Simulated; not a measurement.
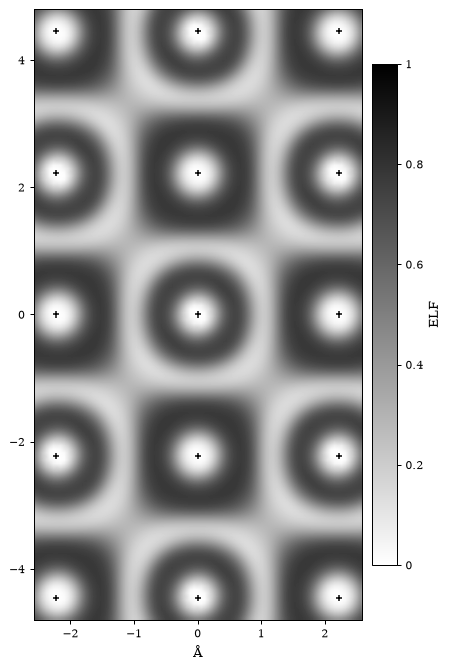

The ELF on a plane through atoms (crosses mark nuclei in the plane).

Computed with an electronic-structure code, DFT, PBEsol, PAW with the program's default frozen-core files, scalar-relativistic.

Candidates:
A. YRh, a = 3.41 Å, b = 3.41 Å, c = 3.41 Å, α = 90.00°, β = 90.00°, γ = 90.00°. Space group Pm-3m; computed pressure about −2 GPa in this cell; computed without spin polarisation.
B. TaC, a = 4.45 Å, b = 4.45 Å, c = 4.45 Å, α = 90.00°, β = 90.00°, γ = 90.00°. Space group Fm-3m; computed pressure about −3 GPa in this cell; computed without spin polarisation.
C. YN, a = 4.88 Å, b = 4.88 Å, c = 4.88 Å, α = 90.00°, β = 90.00°, γ = 90.00°. Space group Fm-3m; computed pressure about −2 GPa in this cell.

Which candidate gave the map?

Candidate B: TaC on the (001) plane of the conventional cell, which holds Ta and C. Ta–C (2.23 Å): the ELF peaks at about 0.75 in the valence shell of C, 0.7 Å from its nucleus, and is about 0.25 at the midpoint.

Cost: 3 timed runs behind this (inputs of 2 atoms) took 3.3 to 6.3 s of wall time each, on one thread of Arm Neoverse V1 or Arm Neoverse V2. The hosts were shared with other jobs. The program was a development build.
